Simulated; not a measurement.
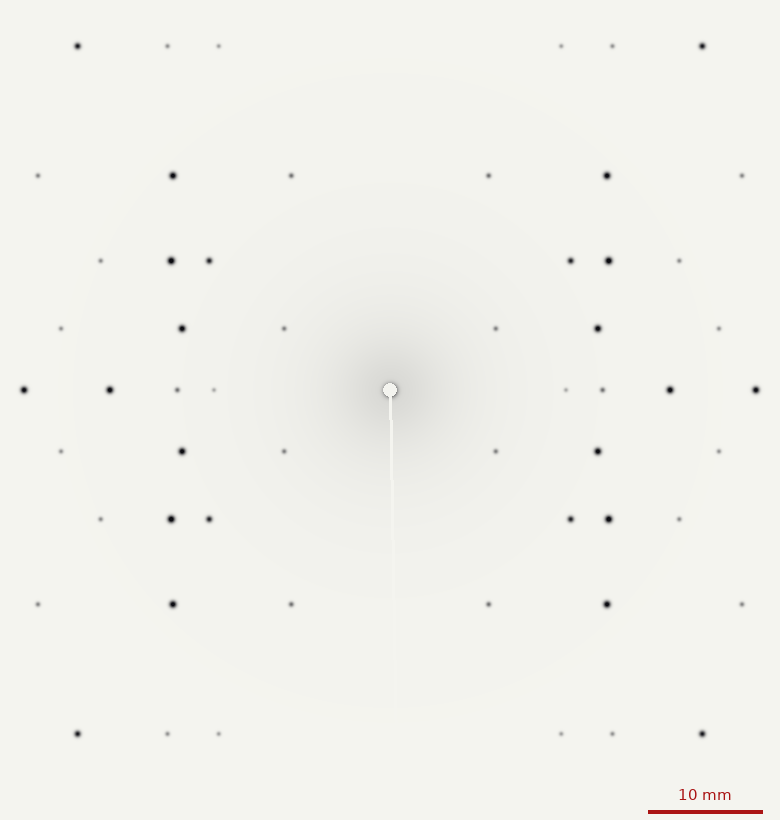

Simulated X-ray rotation photograph: Cu Kα radiation (λ = 1.5418 Å), cylindrical film of radius 30.0 mm unrolled, rotation axis vertical and normal to the beam, kinematic intensities without Lorentz or polarisation factors, the film spanning ±63° about the beam; spots down to d = 1.44 Å.

Q: What lattice repeat along the rotation axis do the layer lines give?

A: The first layer line lies 5.4 mm from the equator, so tan ν = 0.181, sin ν = 0.178 and the period is λ/sin ν = 8.66 Å. Further lines follow at 11.4, 18.9, 30.4 mm.

The crystal is CeCo3B2, space group P6/mmm (No. 191), a = 5.001 Å, c = 3.002 Å (hexagonal axes). Structure: a calculation's input based on an entry of the Crystallography Open Database (the cell may be rescaled by a few per cent).

Q: About which axis was it rotated?

A: About [210] (or an equivalent direction), whose length in the conventional cell is 8.663 Å.

The run behind this (12 atoms in its input) was stopped at its time limit after 59 min of wall time on 2 threads (processor not recorded). Command: `dft run input.yaml --threads 2 --pin off --max-ram 4096MiB --backend cpu --events-out ev --progress --plain --runs-dir out`. The program was a development build.
